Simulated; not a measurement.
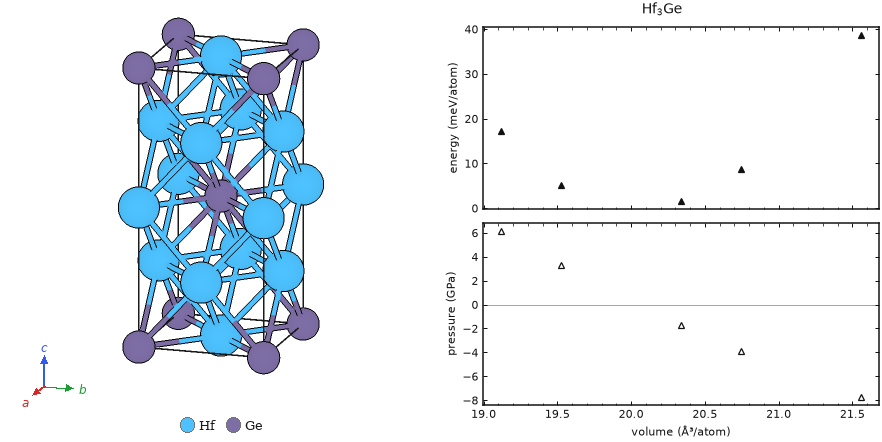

The figure shows the energy and pressure against volume for Hf₃Ge, space group I4/mmm (No. 139). The conventional cell is drawn beside the plot.

Cell as given: a = 5.503 Å, b = 5.503 Å, c = 5.503 Å, α = 135.27°, β = 135.27°, γ = 65.12°; 4 atoms.

How it was computed, with an electronic-structure code: plane-wave DFT, no spin polarisation; energies at scaled volumes of the given cell, shape and fractions fixed, counted from the fit's minimum, third-order Birch-Murnaghan fit. Level: r2SCAN.

k mesh 9×9×9; occupations Fermi–Dirac; smearing width 0.05 eV; potentials built-in PAW; wave cutoff 500 eV; density cutoff 2000 eV.

The points at volume 19.93 Å³/atom and 21.15 Å³/atom are left out of the plot. What values does the calculation give there?

```json
{"volume (Å³/atom)": "19.93", "energy (meV/atom)": "0.22", "pressure (GPa)": "0.67"}
{"volume (Å³/atom)": "21.15", "energy (meV/atom)": "21.33", "pressure (GPa)": "-5.90"}
```

Caveats: the atomic fractions, and in a volume scan the shape, are frozen while scaling, which makes layered, chain and framework solids too stiff.

A run of the r2SCAN equation of state behind this (4 atoms in its input) took 6.6 min (wall time) on 2 threads of Arm Neoverse N1. The host was shared, so the time is rough. The program was a development build.
